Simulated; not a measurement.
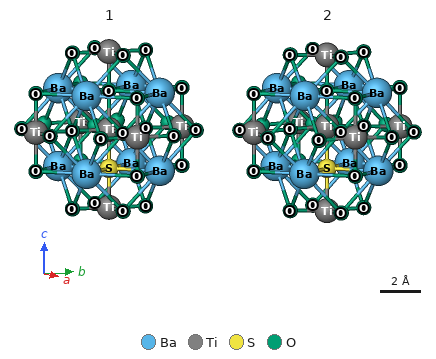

Two geometries of a defect cell of composition Ba4Ti4SO11, drawn at one scale. One is the start of a relaxation, the other its converged end. The picture is a ball-and-stick view of the atoms within 5.0 Å of the atom that moves most (axes of the conventional cell (2 times the calculation's cell) (origin shifted)), seen slightly off an axis. Lengths and directions refer to the drawn axes.

Computed with DFT, PBE, plane-wave PAW, default files, scalar-relativistic. Set-up: plane-wave cutoff 420 eV; k-point mesh 3 × 3 × 3; occupations fermi dirac; smearing width 0.01 eV; no spin polarisation; atoms relaxed in a fixed cell; force threshold 0.03 eV/Å; at most 40 steps.

**Which geometry has the lower energy?**

Structure 2 is the relaxed one. After 5 geometry steps the energy has fallen by 1.465 eV per cell of the calculation. The largest force component goes from 7.8 to 0.011 eV/Å. The largest moves, 0.17 Å, are those of Ti atoms. Largest moves by element: Ti 0.17 Å, O 0.09 Å, Ba 0.04 Å. S stays in place. The lattice vectors keep their values. Near-neighbour distances that change, for instance: S–Ti 2.003 → 2.174 Å, O–Ti 2.003 → 1.832 Å, Ba–Ti 3.469 → 3.600 Å, Ba–Ti 3.469 → 3.342 Å. Among the angles between lasting bonds that change: O–Ti–O 180.0° → 174.8°, O–Ti–O 90.0° → 92.6°, O–Ti–O 90.0° → 87.4°.

Limits of the set-up: the periodic images lie only 6.9 Å apart, so the values are limited by the cell's size.

The run behind this (20 atoms in its input) took 74 s of wall time on one thread of Intel Xeon Platinum 8488C (Sapphire Rapids), with a peak memory of 0.77 GiB. Launch command: `dft run input.yaml --threads 1 --pin off --max-ram 3072MiB --backend cpu --events-out ev --progress --plain --runs-dir out`. The host was shared with other jobs. The program was a development build.
